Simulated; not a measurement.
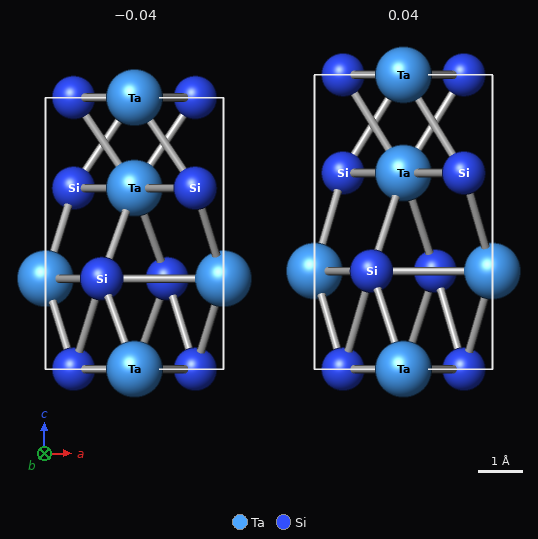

A crystal of TaSi₂ (set up in P6_422), under strain along c alone (the other axes held, atoms relaxed), with energies (extrapolated to zero smearing) counted from the relaxed crystal, which is the row at zero. The picture shows the first and the last member. The picture is a ball-and-stick view of the cell of the calculation, seen along the b axis.

Computed with an electronic-structure code: DFT PBEsol, scalar-relativistic, plane waves, PAW. Set-up: plane-wave cutoff 420 eV; k-point mesh 12 × 12 × 6; occupations gaussian; smearing width 0.1 eV; no spin polarisation; atoms relaxed in a fixed cell; force threshold 0.008 eV/Å.

```
strain  energy (meV/atom)  a (Å)  c (Å)
 −0.04              37.08  4.761  6.294
 −0.02                  ?      ?      ?
   0.0               0.00  4.761  6.556
  0.02               8.17  4.761  6.687
  0.04              30.27  4.761  6.818
```

Question: One row is withheld. What does the calculation give there?

Answer: A parabola through three neighbouring rows (−0.04, 0.0, 0.02) gives, with Lagrange weights, (0.3333)(37.08) + (1.0000)(0.00) + (−0.3333)(8.17) = 9.64 meV/atom. The calculation gives 8.66 meV/atom (a = 4.761 Å, c = 6.425 Å). The estimate is 0.98 meV/atom too high. From the first member to the last: Si–Si 2.470 → 2.630 Å, Si–Ta 2.528 → 2.670 Å, Ta–Ta 3.173 → 3.291 Å.

The whole series:

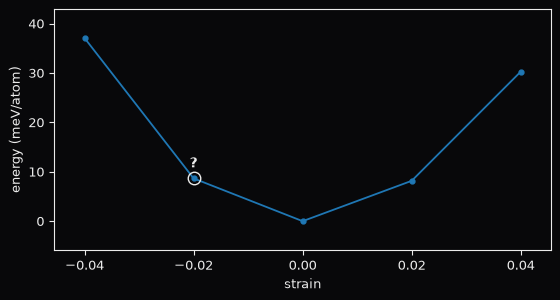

Whether another phase lies lower wasn't checked.

Wall time of the runs with 9 atoms in the input, where recorded: PBEsol single point, 22 s; PBEsol relaxation (4 runs), 50 to 72 s each. They ran on 2 threads of AMD EPYC 7R43 (Zen 3). Launch command: `dft run input.yaml --threads 2 --pin off --max-ram 5120MiB --backend cpu --events-out ev --progress --plain --runs-dir out`. Each time covers all that its run computed. The hosts were shared, and the program was a development build.
